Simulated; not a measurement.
HgPd: band-structure calculation

- system: HgPd (P4/mmm, 2 atoms in the cell)
- method: DFT, PBEsol, all-electron LAPW, scalar-relativistic, no spin polarisation

The structure derives from an entry of the Crystallography Open Database. It belongs to a series of runs on one base structure; here: zz strain of -2 %. Figures and captions count atoms from 1; the log counts them from 0 in places.

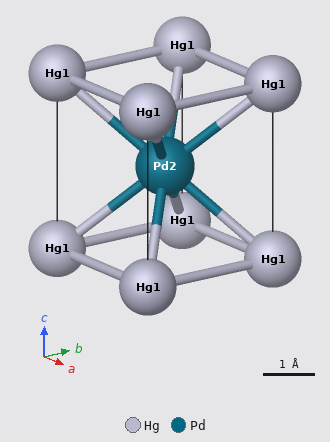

Fig. 1: The structure (ball-and-stick view of the cell of the calculation, seen at an oblique angle; atoms are numbered from 1 in the order of the input).

## Summary

- outcome: converged
- space group (tolerance 0.01 Å): P4/mmm (123)
- electrons in bands (core shells apart): 72
- free energy: −670925.4219 eV
- Fermi energy: 23.102 eV
- pressure: 3.18 GPa
- electronic character: metal
- largest force (length of the vector): under 0.001 eV/Å
- hardware: 1 thread of Arm Neoverse V2, 112 GiB of memory available, shared host
- wall time: 63 s
- peak memory: 0.6 GiB

## Remarks

Spin–orbit coupling is left out, which matters for Hg.

## Input file
```yaml
crystal:
  lattice:
    - [3.0299525574, 0.0, 0.0]
    - [0.0, 3.0299525574, 0.0]
    - [0.0, 0.0, 3.61816]
  atoms:
    - { symbol: Hg, position: [0.0, 0.0, 0.0] }
    - { symbol: Pd, position: [0.5, 0.5, 0.5] }
kpoints:
  mp_grid: { grid: [11, 11, 9] }
  band_path:
    path:
      - [0.0, 0.0, 0.0]
      - [0.0, 0.5, 0.0]
      - [0.5, 0.5, 0.0]
      - [0.0, 0.0, 0.0]
      - [0.0, 0.0, 0.5]
      - [0.0, 0.5, 0.5]
      - [0.5, 0.5, 0.5]
      - [0.0, 0.0, 0.5]
      - [0.0, 0.5, 0.0]
    npoints: 5
scf:
  occupations: { method: fermi_dirac, width: 0.05 }
hamiltonian:
  xc: pbesol
  pseudopotentials: { kind: all_electron, lapw: { basis_error: 0.0005 } }
output:
  forces: true
  stress: true
  eigenvalues: true
```

Launched with:
```bash
dft run input.yaml --threads 1 --pin off --max-ram 3072MiB --backend cpu --events-out ev --progress --plain --runs-dir out
```

## What the program printed
```
LAPW: plane waves up to 8.567 Å⁻¹, error target 5.0e-4 eV per atom; small_component_spin mean_spin; Pd in spheres of 1.390 Å, 28 of its electrons in bands, Dirac shells []; Hg in spheres of 1.414 Å, 44 of its electrons in bands, Dirac shells [] (how accurate: hamiltonian.pseudopotentials.lapw.basis_error, Limitations)
Engine: dft, aarch64-unknown-linux-gnu
Pseudopotentials: kind: all_electron
Pseudopotential: Hg, LAPW, valence charge 44, lapw/all_electron/scalar/gaussian/Hg, Koelling and Harmon's equation, gaussian nucleus
Pseudopotential: Pd, LAPW, valence charge 28, lapw/all_electron/scalar/gaussian/Pd, Koelling and Harmon's equation, gaussian nucleus
Functional definition: PBEsol
  exchange = pbesol_x
  correlation = pbesol_c
Crystal: 2 atoms, lattice volume = 33.217 Å³
Basis set: ecut = 279.635205464692 eV, 361 PW (Γ), exchange–correlation at level 2
Bands: 44, of which v1, the nominal top of the filled ones, is band 36 counted from 1 (35 counted from 0)
Symmetry: 16 space group operations
Space group: P4/mmm (ITA 123), of the structure as read, at distance tolerance 3.2e-5 Å
k-points: 105 of 1089
Non-local potential: Hg, projectors of the file, none
Non-local potential: Pd, projectors of the file, none
Initial density: superposition of atomic densities (chi_scale 0.1, normalization cell, long waves kept (reshape's long-wave potential 0.00 eV rms))
Initial wavefunctions: plane waves of lowest kinetic energy (no species holds an atomic orbital)
Functional: x = pbesol(κ = 0.804, μ = 0.12345679012345678), c = pbesol(β = 0.046)
iter 1 solved again at ethr=9.81e-4 eV; its pass at ethr=1.00e-1 eV (dr2=7.06e-1 eV) is discarded
SCF iter   1: F=—  HF=-670926.524252 eV  |F-HF|=—  |Δ(HF+E_count)|=         —  Δρ=4.52e-2  dr2=7.07e-1  ethr=9.81e-4  ⟨swp⟩=2.2  Hψ=27247  notcnv=0
preconditioner: auto → Kerker (q_TF=auto, 3.104 Å⁻¹)  [metal: Δε(μ)=0.096 eV  Ē_g=15.279 eV  σ=0.050 eV  W_gap=0.44  n_scr=18 (ndim 8)  ℏωp=30.2 eV  f_vac=0.017  D(μ)=0.34/eV (n_scr^D=0)]
SCF iter   2: F=—  HF=-670926.135896 eV  |F-HF|=—  |Δ(HF+E_count)|=   3.88e-1  Δρ=2.51e-2  dr2=4.09e-1  ethr=9.81e-4  ⟨swp⟩=3.0  Hψ=13395  notcnv=0  defer=1
iter 3 solved again at ethr=5.56e-5 eV; its pass at ethr=5.68e-4 eV (dr2=4.00e-2 eV) is discarded
SCF iter   3: F=—  HF=-670925.436854 eV  |F-HF|=—  |Δ(HF+E_count)|=   6.99e-1  Δρ=1.17e-2  dr2=4.00e-2  ethr=5.56e-5  ⟨swp⟩=2.0  Hψ=22778  notcnv=0
SCF iter   4: F=—  HF=-670925.424013 eV  |F-HF|=—  |Δ(HF+E_count)|=   1.28e-2  Δρ=6.56e-3  dr2=1.66e-2  ethr=5.56e-5  ⟨swp⟩=2.0  Hψ=12938  notcnv=0
SCF iter   5: F=—  HF=-670925.421783 eV  |F-HF|=—  |Δ(HF+E_count)|=   2.23e-3  Δρ=3.36e-3  dr2=5.00e-3  ethr=2.31e-5  ⟨swp⟩=2.0  Hψ=12843  notcnv=0
SCF iter   6: F=—  HF=-670925.421992 eV  |F-HF|=—  |Δ(HF+E_count)|=   2.09e-4  Δρ=1.13e-3  dr2=5.38e-4  ethr=6.94e-6  ⟨swp⟩=2.0  Hψ=13213  notcnv=0
SCF iter   7: F=—  HF=-670925.421932 eV  |F-HF|=—  |Δ(HF+E_count)|=   5.98e-5  Δρ=3.08e-4  dr2=2.75e-5  ethr=7.47e-7  ⟨swp⟩=2.0  Hψ=13252  notcnv=0
SCF iter   8: F=—  HF=-670925.421932 eV  |F-HF|=—  |Δ(HF+E_count)|=   1.42e-7  Δρ=1.56e-4  dr2=1.06e-5  ethr=3.82e-8  ⟨swp⟩=2.0  Hψ=13251  notcnv=0
SCF iter   9: F=—  HF=-670925.421929 eV  |F-HF|=—  |Δ(HF+E_count)|=   2.74e-6  Δρ=3.78e-5  dr2=8.19e-7  ethr=1.47e-8  ⟨swp⟩=2.0  Hψ=13251  notcnv=0
SCF iter  10: F=—  HF=-670925.421929 eV  |F-HF|=—  |Δ(HF+E_count)|=   4.46e-8  Δρ=1.90e-5  dr2=2.63e-7  ethr=1.14e-9  ⟨swp⟩=2.0  Hψ=13251  notcnv=0
SCF iter  11: F=-670925.421929 eV  HF=-670925.421929 eV  |F-HF|=4.23e-8  |Δ(HF+E_count)|=   6.24e-8  Δρ=6.41e-6  dr2=2.59e-8  ethr=3.65e-10  ⟨swp⟩=2.0  Hψ=13251  notcnv=0
SCF 1 converged in 11 iterations: F = -670925.421929 eV  dr2 = 2.59e-8
```

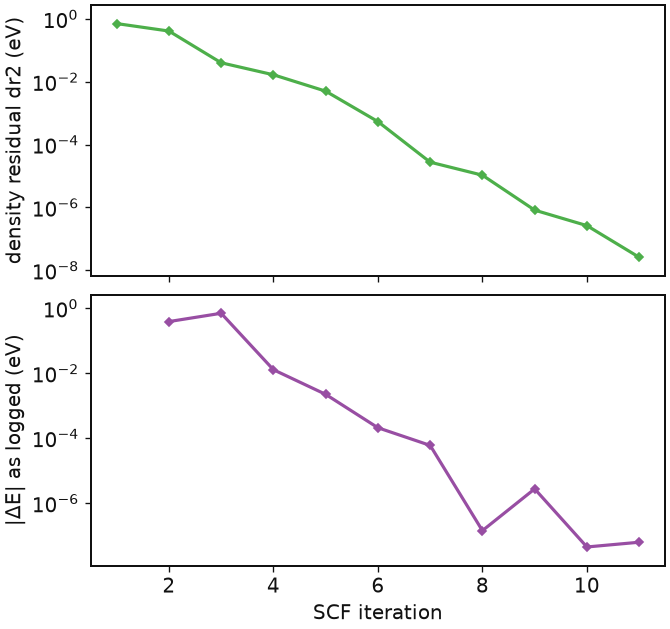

Fig. 2: Convergence of the self-consistent field: density residual dr2 and size of the energy change against the SCF iteration. The residual falls at every step.

```
NSCF: frozen V_eff on 41 k-points
SCF converged after 11 iterations
Free energy (F): -670925.421929 eV
Harris-Foulkes:  -670925.421929 eV  (|F-HF|=4.23e-8)
Internal energy: -670925.417811 eV  (E = F + TS)
E sigma→0 (E₀):  -670925.419870 eV
Entropy (-TS):   -0.004118 eV (-2.059 meV/atom)
Fermi energy:    23.102388 eV
--- Per-component energies (eV) ---
  E_band       = -7535.130426
  E_kinetic    = 753723.049604
  E_xc         = -13846.636080
  E_electrostatic = -1410801.831335  (all electrons and nuclei)
  E_smearing   = -0.004118  (= −TS)
  E_closure    = 0.000000  (closes the sum)
  E_atoms      = -670919.907343  (free atoms, spherical and without spin; not in F)
  Σ components = -670925.421929   (vs F -670925.421929, Δ=0.00e0)
  Basis errors (estimates in eV, not in F): energy 1.3e-4 per atom: plane waves 1.1e-4 (5.7e-5 summed), levels above the bands 2.2e-139, relativity 1.2e-8, radial functions 2.2e-5, core shells 4.0e-8; eigenvalues (radial functions only) 9.1e-6; not estimated: angular momenta, meshes, grids; target (lapw.basis_error) 5.0e-4; muffin-tin radii Pd 1.390 Å, Hg 1.414 Å
--- Forces (eV/Å), atoms counted from 1 ---
  atom   1  Hg     0.00000000     0.00000000     0.00000000
  atom   2  Pd     0.00000000    -0.00000000     0.00000000
  max |Σ_I F_I| component: 2.17e-30 eV/Å
--- Stress (GPa, compression-positive) ---
        2.736409       0.000000       0.000000
        0.000000       2.736409       0.000000
        0.000000       0.000000       4.075765
  P = ⅓ Tr σ = 3.1829 GPa (31.829 kbar)
--- Band table (eV; the first three rows and the last of 105) ---
  k-point 0: bands = ["-322.2485", "-322.2433", "-322.2433", "-322.2423", "-322.2284", "-301.4534", "-301.4534", "-301.4472", "-301.4386", "-301.4259", "-92.1980", "-70.1694", "-70.1659", "-70.1659", "-70.1652", "-70.1563", "-70.1563", "-70.1511", "-61.1462", "-40.5800", "-40.5800", "-40.5758", "-26.9438", "-26.8824", "-26.8824", "13.1336", "14.4112", "14.6612", "16.0259", "16.0259", "16.5108", "19.6684", "20.3026", "21.5201", "21.5201", "21.6219", "26.0250", "30.9358", "30.9358", "32.1387", "37.9980", "38.0797", "39.3855", "40.6517"]
  k-point 1: bands = ["-322.2485", "-322.2433", "-322.2433", "-322.2423", "-322.2284", "-301.4534", "-301.4534", "-301.4472", "-301.4386", "-301.4259", "-92.1980", "-70.1694", "-70.1659", "-70.1659", "-70.1652", "-70.1563", "-70.1563", "-70.1511", "-61.1462", "-40.5799", "-40.5799", "-40.5761", "-26.9452", "-26.8824", "-26.8824", "13.2802", "14.4409", "14.7567", "16.0379", "16.0379", "16.5240", "19.6082", "20.2472", "21.3907", "21.3907", "21.5960", "25.0306", "31.3048", "31.3048", "33.4014", "37.8812", "38.1216", "39.3478", "40.6748"]
  k-point 2: bands = ["-322.2485", "-322.2433", "-322.2433", "-322.2423", "-322.2284", "-301.4534", "-301.4534", "-301.4472", "-301.4386", "-301.4259", "-92.1980", "-70.1694", "-70.1659", "-70.1659", "-70.1652", "-70.1563", "-70.1563", "-70.1511", "-61.1461", "-40.5798", "-40.5798", "-40.5770", "-26.9485", "-26.8824", "-26.8824", "13.6667", "14.5187", "15.0671", "16.0699", "16.0699", "16.5580", "19.4540", "20.0178", "21.0831", "21.0831", "21.5301", "23.2516", "32.3258", "32.3258", "36.0327", "37.6110", "38.2395", "39.2395", "40.4964"]
  k-point 104: bands = ["-322.2485", "-322.2433", "-322.2433", "-322.2423", "-322.2284", "-301.4534", "-301.4534", "-301.4472", "-301.4386", "-301.4259", "-92.1958", "-70.1694", "-70.1659", "-70.1659", "-70.1651", "-70.1564", "-70.1564", "-70.1511", "-61.1365", "-40.6184", "-40.6184", "-40.5721", "-26.9517", "-26.9517", "-26.9401", "14.7853", "15.1776", "15.1991", "16.6183", "17.1695", "18.6307", "18.7902", "18.9872", "21.3556", "22.0678", "24.6840", "27.6887", "28.2744", "28.9230", "30.1678", "30.1708", "31.1505", "31.9173", "45.6089"]
```

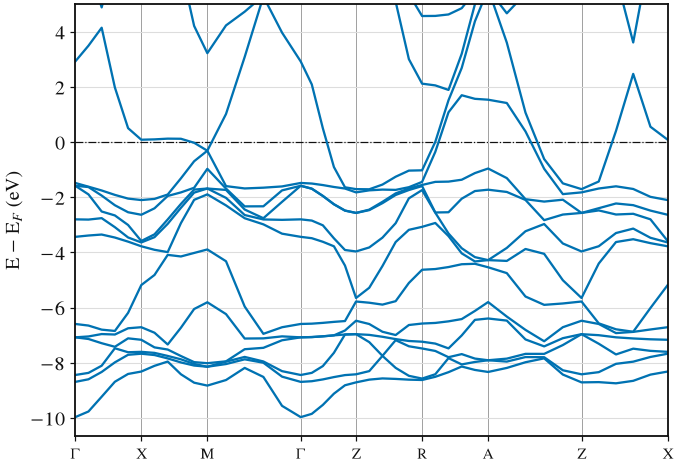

Fig. 3: Band structure along Γ–X–M–Γ–Z–R–A–Z–X, with energies from the Fermi level. Bands cross the Fermi level: a metal at this level of theory.
